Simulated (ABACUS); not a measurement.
**Ga$_{2}$AsP: single-point calculation at one volume of an equation of state (part 2 of 2)**

Ga$_{2}$AsP (R3m, 4 atoms in the cell); Kohn-Sham DFT of a periodic cell, PBE, PseudoDojo NC SR 0.4.1 PBE standard, no spin polarisation (ABACUS 3.10.1); cutoff 1142.88 eV, 8×8×8 k-mesh, fermi-dirac of 0.05 eV. The structure derives from a Materials Project entry. It belongs to a series of runs on one base structure; here: volume scaled by 1.02.

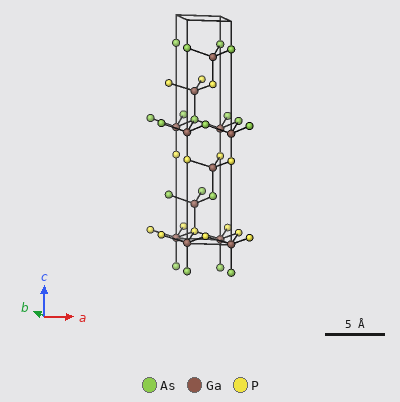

**Figure 1.** The input geometry (ball-and-stick view of the cell 3 times as large as that of the calculation, set on its symmetry axes, seen slightly off an axis; bonded neighbours outside the cell are drawn too).

The program's output, continued
```
----------------------------------------------------------
     Energy           Rydberg                 eV
----------------------------------------------------------
 E_KohnSham     -531.9852802299      -7238.0310632529
 E_Harris       -531.9195546282      -7237.1368205655
 E_Fermi        0.6196545075         8.4308320939
----------------------------------------------------------

 PW ALGORITHM --------------- ION=   1  ELEC=   4--------------------------------

 Density error is 2.95617723897e-05
                          Error Threshold = 2.51790060563e-06
----------------------------------------------------------
     Energy           Rydberg                 eV
----------------------------------------------------------
 E_KohnSham     -531.9854068371      -7238.0327858326
 E_Harris       -531.9493494099      -7237.5421993678
 E_Fermi        0.6229389182         8.4755187935
----------------------------------------------------------

 PW ALGORITHM --------------- ION=   1  ELEC=   5--------------------------------

 Density error is 6.75747020453e-06
                          Error Threshold = 6.42647225863e-08
----------------------------------------------------------
     Energy           Rydberg                 eV
----------------------------------------------------------
 E_KohnSham     -531.9854212803      -7238.0329823425
 E_Harris       -531.9748315916      -7237.8889022357
 E_Fermi        0.6232724663         8.4800569478
----------------------------------------------------------

 PW ALGORITHM --------------- ION=   1  ELEC=   6--------------------------------

 Density error is 5.08448422685e-07
                          Error Threshold = 1.46901526185e-08
----------------------------------------------------------
     Energy           Rydberg                 eV
----------------------------------------------------------
 E_KohnSham     -531.9854232100      -7238.0330085972
 E_Harris       -531.9866998154      -7238.0503777054
 E_Fermi        0.6234191056         8.4820520787
----------------------------------------------------------

 PW ALGORITHM --------------- ION=   1  ELEC=   7--------------------------------

 Density error is 4.24015732442e-08
                          Error Threshold = 1.10532265801e-09
----------------------------------------------------------
     Energy           Rydberg                 eV
----------------------------------------------------------
 E_KohnSham     -531.9854233291      -7238.0330102180
 E_Harris       -531.9851637630      -7238.0294786399
 E_Fermi        0.6234314324         8.4822197934
----------------------------------------------------------

 PW ALGORITHM --------------- ION=   1  ELEC=   8--------------------------------

 Density error is 5.36648931489e-09
                          Error Threshold = 9.21773331396e-11
----------------------------------------------------------
     Energy           Rydberg                 eV
----------------------------------------------------------
 E_KohnSham     -531.9854233432      -7238.0330104104
 E_KS(sigma->0) -531.9854232865      -7238.0330096381
 E_Harris       -531.9845311633      -7238.0208716797
 E_band         -26.3918244082       -359.0791925676
 E_one_elec     -291.5507401387      -3966.7513220030
 E_Hartree      177.8607575942       2419.9197538778
 E_xc           -135.4223110116      -1842.5150660854
 E_Ewald        -282.8731296737      -3848.6863746551
 E_entropy(-TS) -0.0000001135        -0.0000015446
 E_descf        0.0000000000         0.0000000000
 E_exx          0.0000000000         0.0000000000
 E_Fermi        0.6234436208         8.4823856252
----------------------------------------------------------

 charge density convergence is achieved
 final etot is -7238.0330104 eV
 EFERMI = 8.4823856252 eV

 STATE ENERGY(eV) AND OCCUPATIONS    NSPIN == 1
 1/17 kpoint (Cartesian) = 0.0000 0.0000 0.0000 (7667 pws)
       1       -27.0450     0.00390625
       2       -27.0401     0.00390625
       3       -27.0401     0.00390625
       4       -27.0302     0.00390625
       5       -27.0302     0.00390625
       6       -6.83481     0.00390625
       7       -6.78268     0.00390625
       8       -6.78268     0.00390625
       9       -6.71550     0.00390625
      10       -6.71550     0.00390625
      11       -6.68166     0.00390625
      12       -6.63178     0.00390625
      13       -6.63178     0.00390625
      14       -6.56573     0.00390625
      15       -6.56573     0.00390625
      16       -4.51706     0.00390625
      17       -2.65487     0.00390625
      18        1.42507     0.00390625
      19        6.75912     0.00390625
      20        6.75912     0.00390625
      21        7.91960     0.00390620
      22        8.02572     0.00390583
      23        8.02572     0.00390583
      24        8.87502    1.51794e-06
      25        9.21899    1.56209e-09
      26        11.7036    4.09640e-31
      27        11.7036    4.09640e-31
      28        11.7901    7.26529e-32

 2/17 kpoint (Cartesian) = 0.031596 0.018242 0.0064502 (7656 pws)
       1       -27.0449      0.0234375
       2       -27.0402      0.0234375
       3       -27.0400      0.0234375
       4       -27.0302      0.0234375
       5       -27.0300      0.0234375
       6       -6.83558      0.0234375
       7       -6.78714      0.0234375
       8       -6.77812      0.0234375
       9       -6.71775      0.0234375
      10       -6.71455      0.0234375
      11       -6.68080      0.0234375
      12       -6.63603      0.0234375
      13       -6.62785      0.0234375
      14       -6.56819      0.0234375
      15       -6.56550      0.0234375
      16       -4.34588      0.0234375
      17       -2.54124      0.0234375
      18        1.52535      0.0234375
      19        5.66404      0.0234375
      20        6.44494      0.0234375
      21        6.55712      0.0234375
      22        7.61460      0.0234375
      23        7.63469      0.0234375
      24        9.95148    4.06941e-15
      25        10.2727    6.59781e-18
      26        11.5158    1.05206e-28
      27        12.2486    4.54335e-35
      28        12.2585    3.72567e-35

 3/17 kpoint (Cartesian) = 0.063191 0.036483 0.012900 (7679 pws)
       1       -27.0446      0.0234375
       2       -27.0403      0.0234375
       3       -27.0399      0.0234375
       4       -27.0302      0.0234375
       5       -27.0296      0.0234375
       6       -6.84198      0.0234375
       7       -6.79424      0.0234375
       8       -6.76783      0.0234375
       9       -6.72239      0.0234375
      10       -6.71157      0.0234375
      11       -6.68553      0.0234375
      12       -6.63767      0.0234375
      13       -6.61916      0.0234375
      14       -6.57370      0.0234375
      15       -6.56399      0.0234375
      16       -3.85686      0.0234375
      17       -2.25362      0.0234375
      18        1.68494      0.0234375
      19        4.28199      0.0234375
      20        4.60710      0.0234375
      21        6.15865      0.0234375
      22        6.82307      0.0234375
      23        6.93501      0.0234375
      24        10.3485    1.45010e-18
      25        10.7545    4.30974e-22
      26        11.5553    4.77166e-29
      27        13.2094    2.04778e-43
      28        13.3505    1.21937e-44

 4/17 kpoint (Cartesian) = 0.094787 0.054725 0.019351 (7687 pws)
       1       -27.0443      0.0234375
       2       -27.0405      0.0234375
       3       -27.0398      0.0234375
       4       -27.0303      0.0234375
       5       -27.0292      0.0234375
       6       -6.85316      0.0234375
       7       -6.79834      0.0234375
       8       -6.75894      0.0234375
       9       -6.72664      0.0234375
      10       -6.70715      0.0234375
      11       -6.69395      0.0234375
      12       -6.63261      0.0234375
      13       -6.61214      0.0234375
      14       -6.57862      0.0234375
      15       -6.56062      0.0234375
      16       -3.13535      0.0234375
      17       -2.03541      0.0234375
      18        1.57373      0.0234375
      19        2.90255      0.0234375
      20        4.11143      0.0234375
      21        5.80167      0.0234375
      22        5.84769      0.0234375
      23        6.39334      0.0234375
      24        10.1316    1.10842e-16
      25        10.6252    5.72275e-21
      26        12.0657    1.75882e-33
      27        13.5012    5.98108e-46
      28        13.7109    9.02405e-48

 5/17 kpoint (Cartesian) = 0.12638 0.072967 0.025801 (7710 pws)
       1       -27.0442      0.0117188
       2       -27.0405      0.0117188
       3       -27.0397      0.0117188
       4       -27.0303      0.0117188
       5       -27.0290      0.0117188
       6       -6.85854      0.0117188
       7       -6.79992      0.0117188
       8       -6.75578      0.0117188
       9       -6.72853      0.0117188
      10       -6.70477      0.0117188
      11       -6.69697      0.0117188
      12       -6.62996      0.0117188
      13       -6.60985      0.0117188
      14       -6.58044      0.0117188
      15       -6.55856      0.0117188
      16       -2.51047      0.0117188
      17       -2.22866      0.0117188
      18        1.75121      0.0117188
      19        1.90621      0.0117188
      20        4.72492      0.0117188
      21        4.85638      0.0117188
      22        5.74016      0.0117188
      23        6.19178      0.0117188
      24        10.0556    2.53433e-16
      25        10.5014    3.40293e-20
      26        12.6605    5.99607e-39
      27        12.7251    1.64937e-39
      28        14.2476    9.83150e-53

 6/17 kpoint (Cartesian) = 0.0000 0.036483 0.012900 (7655 pws)
       1       -27.0449      0.0234375
       2       -27.0402      0.0234375
       3       -27.0400      0.0234375
       4       -27.0302      0.0234375
       5       -27.0300      0.0234375
       6       -6.83551      0.0234375
       7       -6.78690      0.0234375
       8       -6.77827      0.0234375
       9       -6.71752      0.0234375
      10       -6.71475      0.0234375
      11       -6.68108      0.0234375
      12       -6.63644      0.0234375
      13       -6.62757      0.0234375
      14       -6.56827      0.0234375
      15       -6.56540      0.0234375
      16       -4.33115      0.0234375
      17       -2.57927      0.0234375
      18        1.58928      0.0234375
      19        5.73763      0.0234375
      20        6.24357      0.0234375
      21        6.47389      0.0234375
      22        7.70498      0.0234375
      23        7.78698      0.0234375
      24        9.76703    1.62788e-13
      25        10.2109    2.26890e-17
      26        12.0515    2.33820e-33
      27        12.0545    2.20410e-33
      28        12.1442    3.65951e-34

[... levels at 11 further k points ...]

------------------------------------------------------------------------------------------
 TOTAL-FORCE (eV/Angstrom)
------------------------------------------------------------------------------------------
                       As1         0.0000000000         0.0000000000         0.0217067963
                       Ga1         0.0000000000         0.0000000000        -0.0345941718
                       Ga2         0.0000000000         0.0000000000         0.0315744941
                        P1         0.0000000000         0.0000000000        -0.0186871186
------------------------------------------------------------------------------------------

----------------------------------------------------------------
 TOTAL-STRESS (KBAR)
----------------------------------------------------------------
        12.2390569496         0.0000000000        -0.0000000000
        -0.0000000000        12.2390569504         0.0000000001
         0.0000000000         0.0000000001        12.7431363062
----------------------------------------------------------------
 TOTAL-PRESSURE: 12.407083 KBAR

 --------------------------------------------
 !FINAL_ETOT_IS -7238.0330104103604754 eV
 --------------------------------------------
```

Standard output
```
ABACUS v3.10.1

               Atomic-orbital Based Ab-initio Computation at UStc

%%%%%%%%%%%%%%%%%%%%%%%%%%%%%%%%%%%%%%%%%%%%%%%%%%%%%%%%%%%%%%%%%%%%%%%%%%%%%%%%%%%%%%%%%%%%%%%%%%%%%%%%%
 Warning: the number of valence electrons in pseudopotential > 5 for As: [Ar] 3d10 4s2 4p3
 Warning: the number of valence electrons in pseudopotential > 3 for Ga: [Ar] 3d10 4s2 4p1
 Pseudopotentials with additional electrons can yield (more) accurate outcomes, but may be less efficient.
 If you're confident that your chosen pseudopotential is appropriate, you can safely ignore this warning.
%%%%%%%%%%%%%%%%%%%%%%%%%%%%%%%%%%%%%%%%%%%%%%%%%%%%%%%%%%%%%%%%%%%%%%%%%%%%%%%%%%%%%%%%%%%%%%%%%%%%%%%%%

 UNIFORM GRID DIM        : 75 * 75 * 75
 UNIFORM GRID DIM(BIG)   : 75 * 75 * 75
 ---------------------------------------------------------
 Self-consistent calculations for electrons
 ---------------------------------------------------------
 SPIN    KPOINTS         PROCESSORS  THREADS
 1       65              4           4
 ---------------------------------------------------------
 Use plane wave basis
 ---------------------------------------------------------
 ELEMENT NATOM       XC
 As      1
 Ga      2
 P       1
 ---------------------------------------------------------
 Initial plane wave basis and FFT box
 ---------------------------------------------------------
 -------------------------------------------
 SELF-CONSISTENT :
 -------------------------------------------
 START CHARGE      : atomic
 ITER       ETOT/eV          EDIFF/eV         DRHO     TIME/s
 DA1     -7.23771806e+03   0.00000000e+00   1.2106e-01  26.19
 DA2     -7.23800277e+03  -2.84708173e-01   1.1819e-02  11.80
 DA3     -7.23803106e+03  -2.82961823e-02   1.1582e-03  13.09
 DA4     -7.23803279e+03  -1.72257965e-03   2.9562e-05  12.11
 DA5     -7.23803298e+03  -1.96509924e-04   6.7575e-06  16.04
 DA6     -7.23803301e+03  -2.62546514e-05   5.0845e-07  16.89
 DA7     -7.23803301e+03  -1.62084284e-06   4.2402e-08  14.03
 DA8     -7.23803301e+03  -1.92360200e-07   5.3665e-09  15.08
----------------------------------------------------------------
 TOTAL-STRESS (KBAR)
----------------------------------------------------------------
        12.2390569496         0.0000000000        -0.0000000000
        -0.0000000000        12.2390569504         0.0000000001
         0.0000000000         0.0000000001        12.7431363062
----------------------------------------------------------------
 TOTAL-PRESSURE: 12.407083 KBAR
```

The run was set up as follows.

Input
```
INPUT_PARAMETERS
suffix              Ga2AsP
calculation         scf
basis_type          pw
pseudo_dir          ./
symmetry            1
dft_functional      pbe
ecutwfc             84
pseudo_rcut         10
nspin               1
nbands              28
ks_solver           dav
smearing_method     fd
smearing_sigma      0.00367493
scf_thr             1e-08
scf_nmax            100
mixing_type         broyden
mixing_beta         0.7
cal_force           1
cal_stress          1
kpar                4
```

File STRU
```
ATOMIC_SPECIES
As 74.9216 As.upf
Ga 69.7230 Ga.upf
P 30.9738 P.upf

LATTICE_CONSTANT
1.8897261246

LATTICE_VECTORS
1.9781237871 1.1420703009 6.4597645539
-1.9781237871 1.1420703009 6.4597645539
0.0000000000 -2.2841406019 6.4597645539

ATOMIC_POSITIONS
Direct

As
0.0
1
0.8750665300 0.8750665300 0.8750665300 1 1 1

Ga
0.0
2
0.4975089600 0.4975089600 0.4975089600 1 1 1
0.0024443000 0.0024443000 0.0024443000 1 1 1

P
0.0
1
0.3749802200 0.3749802200 0.3749802200 1 1 1
```

File KPT
```
K_POINTS
0
Gamma
8 8 8 0 0 0
```

Launch command:
```bash
OMP_NUM_THREADS=1 mpirun -np 4 abacus > log
```

Key numbers

- outcome: converged
- space group (tolerance 0.01 Å): R3m (160)
- electrons treated: 46
- free energy: −7238.0330 eV
- Fermi energy: 8.482 eV
- gap on the k-point mesh: 0.85 eV
- pressure: 1.24 GPa
- largest force (length of the vector): 0.035 eV/Å
- hardware: 4 threads of Intel Xeon (Granite Rapids), 64 GiB of memory available, shared host
- wall time: 2.2 min (CPU time 8.6 min)
- peak memory: 0.92 GiB
